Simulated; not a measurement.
Input file:

```
crystal:
  lattice:
    - [-0.0626576031, 2.3689074903, 2.3689074903]
    - [2.3689074903, -0.0626576031, 2.3689074903]
    - [2.3062498871, 2.3062498871, 0.0]
  atoms:
    - { symbol: Lu, position: [0.0, 0.0, 0.0] }
    - { symbol: "N", position: [0.5, 0.5, 0.5] }
kpoints:
  mp_grid: { grid: [6, 6, 6] }
  band_path:
    path:
      - [0.0, 0.0, 0.0]
      - [0.5, 0.0, 0.5]
      - [0.625, 0.25, 0.625]
      - [0.375, 0.375, 0.75]
      - [0.5, 0.5, 0.5]
      - [0.5, 0.25, 0.75]
      - [0.5, 0.5, 0.0]
    npoints: 1
hamiltonian:
  xc: hse06
scf:
  occupations: { method: fermi_dirac, width: 0.02 }
  n_extra_bands: 4
output:
  forces: true
  stress: true
  eigenvalues: true
  write_density: true
  write_potential: true
  elf: true
  volumetric_format: npy
```

Launched as:

```sh
dft run input.yaml --threads 4 --pin off --max-ram 4608MiB --backend cpu --events-out ev --progress --plain --runs-dir out
```

Below, planes, directions and counts refer to the conventional cell (a = 3.26 Å, b = 3.44 Å, c = 4.74 Å, α = 90.00°, β = 90.00°, γ = 90.00°).

Space group Immm; started from the measured structure prototype, which need not be the ambient phase; changed on purpose from its base cell (shear xy strain -5.3%); computed pressure about 3 GPa in this cell.

These are results of DFT, HSE06, plane waves, PAW, not measurements.

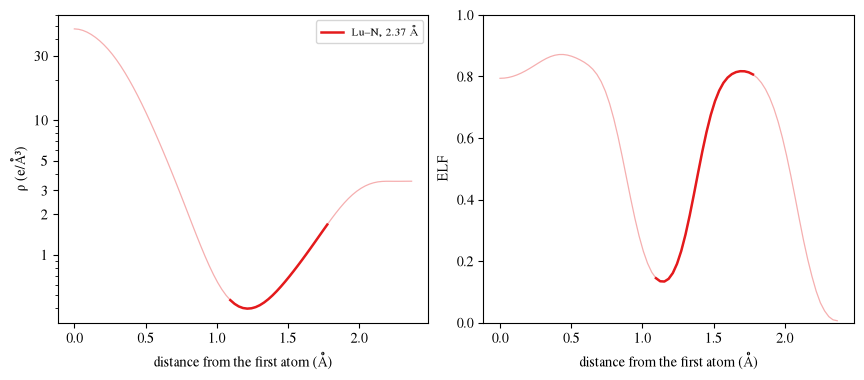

LuN. Valence pseudo-density and ELF along straight lines between neighbouring atoms. Thin, pale parts lie inside the atomic spheres.

In a PAW calculation such maps are meaningful between the atoms, not at the nuclei.

**What can be read from the curves?**

Lu–N (2.37 Å): ρ at the midpoint is about 0.4 e/Å³; the ELF peaks at about 0.80 in the valence shell of N, 0.7 Å from its nucleus, and drops to about 0.15 between the two atoms; no shared electron pair shows on this line.

Run time: the HSE06 single point behind this (2 atoms in its input) took 29 s of wall time on 4 threads of Arm Neoverse V1, with a peak memory of 1.1 GiB. The host was shared, so the time is rough. The program was a development build.
